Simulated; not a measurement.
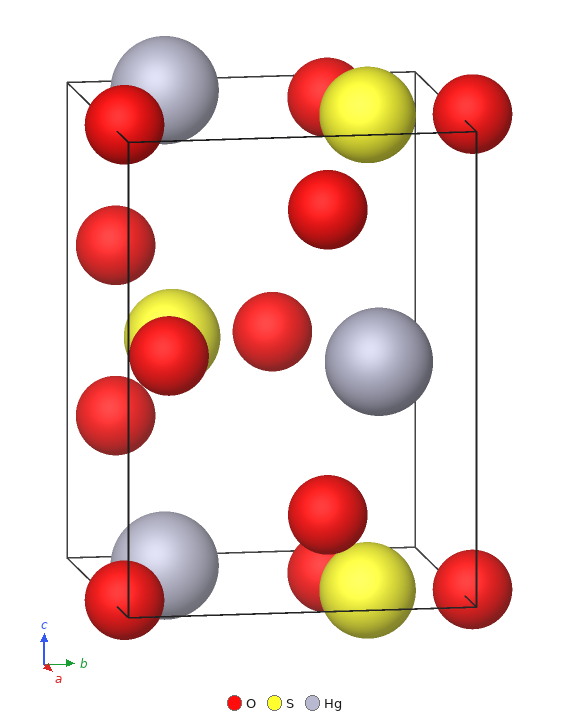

Structure drawing (spheres-only), viewed slightly off an axis. Thin lines show the simulation cell, with boundary atoms drawn in all their periodic places.

```xyz
12
Lattice="4.8340 0.0000 0.0000 0.0000 4.8684 0.0000 0.0000 0.0000 6.6492" Properties=species:S:1:pos:R:3 pbc="T T T"
O     3.4437    0.1913    0.0000
O     1.3903    2.6255    3.3246
S     3.2605    3.6240    0.0000
S     1.5735    1.1898    3.3246
O     3.9175    2.9507    1.1909
O     3.9175    2.9507    5.4583
O     0.9165    0.5165    4.5154
O     0.9165    0.5165    2.1337
Hg    0.8335    1.2171    0.0000
Hg    4.0005    3.6513    3.3246
O     1.7929    3.3202    0.0000
O     3.0411    0.8860    3.3246
```

Run with DFT, PAW plane waves, PBE and these settings: 420 eV cutoff, 5×5×4 k-mesh, Fermi-Dirac smearing of 0.1 eV, no spin polarisation.

### List the Bader charges.

Hg +1.23 e; S +3.83 e; O -1.32 to -1.24 e.

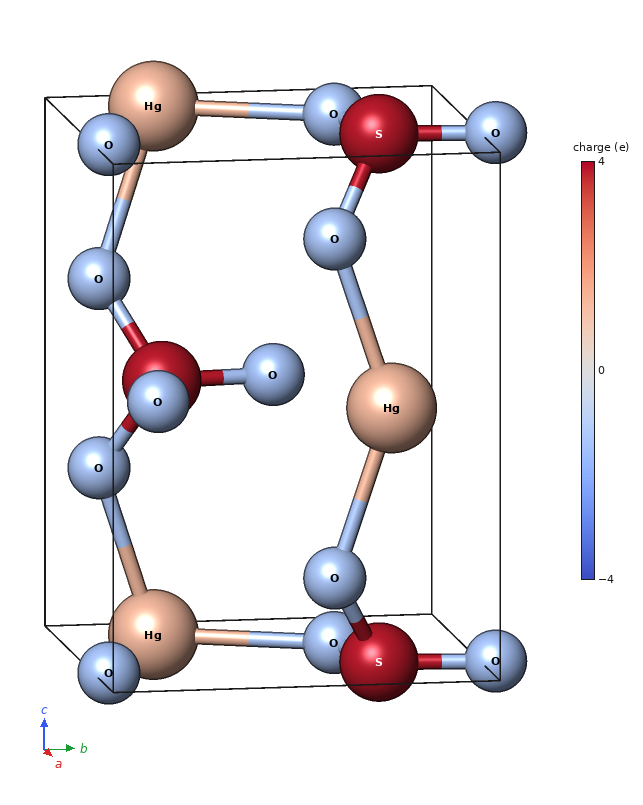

The atoms coloured by those charges.

The model is a structure as deposited in the Crystallography Open Database, scaled to 103.6 % of the listed volume; its atoms and cell weren't optimised. A calculation with the program used it as input.

At this level of theory the cell isn't at rest (force components up to 2.4 eV/Å), so its distances can differ from those at equilibrium, the more so the softer the solid.

The run behind this (12 atoms in its input) took 1.7 min of wall time on one thread (processor not recorded). The program was a development build.
